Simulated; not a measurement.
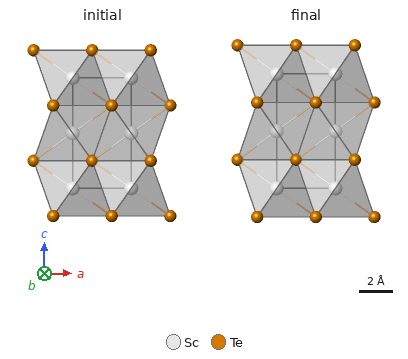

The structure of solid ScTe (set up in P6_3/mmc) before (left) and after (right) a relaxation, at one scale.

A polyhedral model of the cell of the calculation, seen along the b axis.

Computed with DFT PBE, scalar-relativistic, plane waves, PAW.

Input file:
```yaml
crystal:
  lattice:
    - [4.1220014227, 0.0, 0.0]
    - [-2.0610007114, 3.5697579465, 0.0]
    - [0.0, 0.0, 6.735]
  atoms:
    - { symbol: Sc, position: [0.0, 0.0, 0.0] }
    - { symbol: Sc, position: [0.0, 0.0, 0.5] }
    - { symbol: Te, position: [0.3333333333, 0.6666666667, 0.25] }
    - { symbol: Te, position: [0.6666666667, 0.3333333333, 0.75] }
basis:
  ecutwfc: 420
kpoints:
  mp_grid: { grid: [12, 12, 6] }
hamiltonian:
  xc: pbe
scf:
  occupations: { method: gaussian, width: 0.1 }
output:
  forces: true
  stress: true
  eigenvalues: true
relax:
  adjacent_minimum: "off"
  f_tol: 0.005
  max_steps: 80
  cell: { stress_tol: 0.05 }
```

Describe what moved and what it gained.

Answer. The atoms keep their places relative to the cell (all moves are under 0.005 Å). Cell: a = b 4.122 → 4.127 Å (+0.1 %), c 6.735 → 6.978 Å (+3.6 %). Volume +3.8 %. Some distances before and after: Sc1–Sc2 3.368 → 3.489 Å, Sc1–Te3 2.915 → 2.953 Å. The space group stays P6_3/mmc (No. 194). The energy falls by 11.0 meV per atom in 4 accepted moves (5 points after the start). All forces vanish by symmetry, so only the cell relaxes. Pressure: 2.97 GPa at the start and 0.00 GPa at the end. The SCF was repeated once at an unchanged geometry on a basis and grid sized afresh for the cell, which shifted the energy by 0.1 meV per atom at most.

Timing: a run of the PBE cell relaxation behind this (4 atoms in its input) took 56 s of wall time on one thread of Intel Xeon Platinum 8488C (Sapphire Rapids), with a peak memory of 0.57 GiB. The command was `dft run input.yaml --threads 1 --pin off --max-ram 3072MiB --backend cpu --events-out ev --progress --plain --runs-dir out`. The host was shared with other jobs. The program was a development build.
